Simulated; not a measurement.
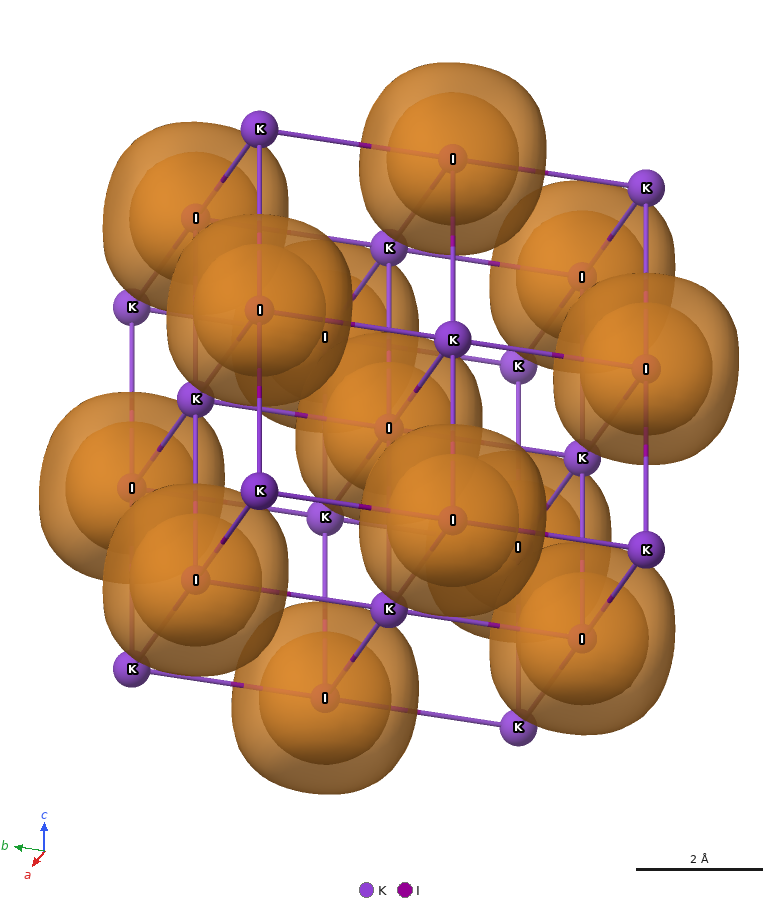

KI. Isosurface of the ELF at 0.7 (orange), seen at an oblique angle. Only the valence region is drawn (cores and ρ < 0.01 e/Å³ removed). Sticks mark near contacts.

Space group Fm-3m; changed on purpose from its base cell (strain -0.080 along x and y, -0.080 along z, atoms carried along); computed pressure about 7 GPa in this cell.

Level of theory: DFT PBE, scalar-relativistic, plane waves, PAW.

Core electrons are frozen (PAW), and the valence fields are smoothed inside the atomic spheres.

```yaml
crystal:
  lattice:
    - [6.48517, 0.00000, 0.00000]
    - [0.00000, 6.48517, 0.00000]
    - [0.00000, 0.00000, 6.48517]
  atoms:
    - { symbol: K, position: [0.00000, 0.00000, 0.00000] }
    - { symbol: K, position: [0.50000, 0.50000, 0.00000] }
    - { symbol: K, position: [0.50000, 0.00000, 0.50000] }
    - { symbol: K, position: [0.00000, 0.50000, 0.50000] }
    - { symbol: I, position: [0.50000, 0.00000, 0.00000] }
    - { symbol: I, position: [0.00000, 0.50000, 0.00000] }
    - { symbol: I, position: [0.00000, 0.00000, 0.50000] }
    - { symbol: I, position: [0.50000, 0.50000, 0.50000] }
```

Question: Identify the bonds, lone pairs and shells in this picture.

Answer: The ELF exceeds this value in four regions wrapped around I (the valence shell of each), counted in one cell of 8 atoms. Regions shared between cells count once. Profiles from the grid: K–I (3.24 Å): the ELF peaks at about 0.75 in the valence shell of I, 1.3 Å from its nucleus, and drops to about 0.05 between the two atoms (an ionic contact with no shared pair).

Question: Metal or insulator at this level of theory?

Answer: It is gapped, with a Kohn–Sham gap of 4.4 eV at the computed k-points (the band edges may lie off the mesh, which would make the gap smaller).

The PBE single point behind this (2 atoms in its input) took 2 s of wall time on one thread of Arm Neoverse V1, with a peak memory of 0.3 GiB. The command was `dft run input.yaml --threads 1 --pin off --max-ram 2560MiB --backend cpu --events-out ev --progress --plain --runs-dir out`. The host was shared, and the program was a development build.
